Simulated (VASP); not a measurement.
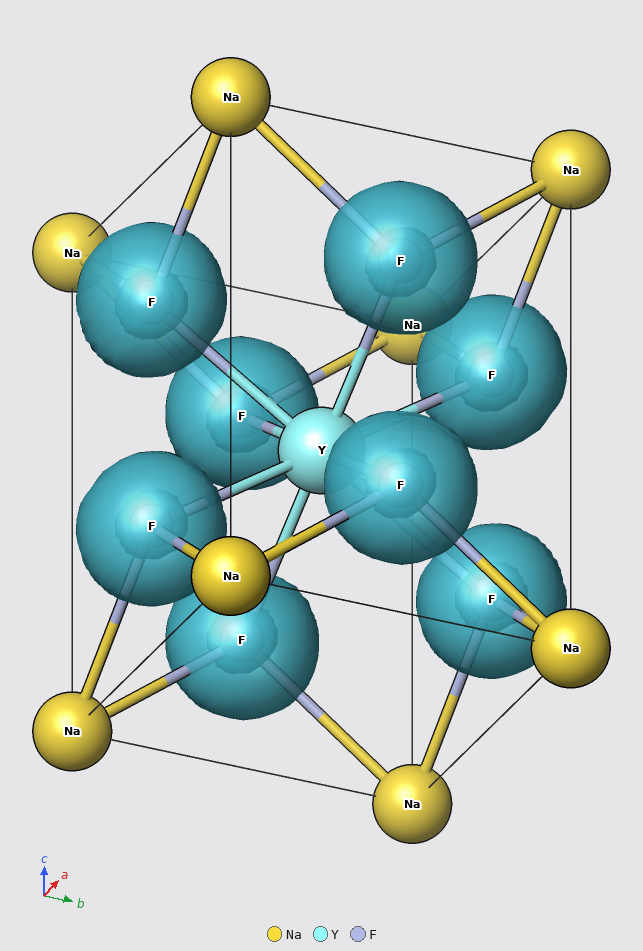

NaYF4. Isosurface of the ELF at 0.75 (cyan), seen at an oblique angle. Only the valence region is drawn (cores and ρ < 0.01 e/Å³ removed). Sticks mark near contacts.

Space group P4/mmm; a structure from a database of computed crystals, not necessarily the ambient phase.

All numbers below come from Kohn-Sham DFT of a periodic cell, PBEsol, VASP PAW PBE potentials, recommended in VASP.

In a PAW calculation such maps are meaningful between the atoms, not at the nuclei.

Identify the bonds, lone pairs and shells in this picture.

Answer. The surface consists of four regions wrapped around F (the valence shell of each), counted in one cell of 6 atoms. Regions shared between cells count once. Profiles from the grid: Y–F (2.28 Å): the ELF peaks at about 0.80 in the valence shell of F, 0.6 Å from its nucleus, and drops to about 0.10 between the two atoms: a closed-shell, largely ionic contact. Na–F (2.38 Å): the ELF is about 0.05 at the midpoint (a largely ionic contact).

Metal or insulator at this level of theory?

Answer. It is gapped, with a Kohn–Sham gap of 6.9 eV on the k-point mesh (the band edges may lie off the mesh, which would make the gap smaller).

Cost: the PBEsol single point behind this (6 atoms in its input) took 69 s of wall time on one MPI rank of AMD EPYC 9R45 (Zen 5). Command: `mpirun -np 1 vasp_std > vasp.out`. The host was shared with other jobs.
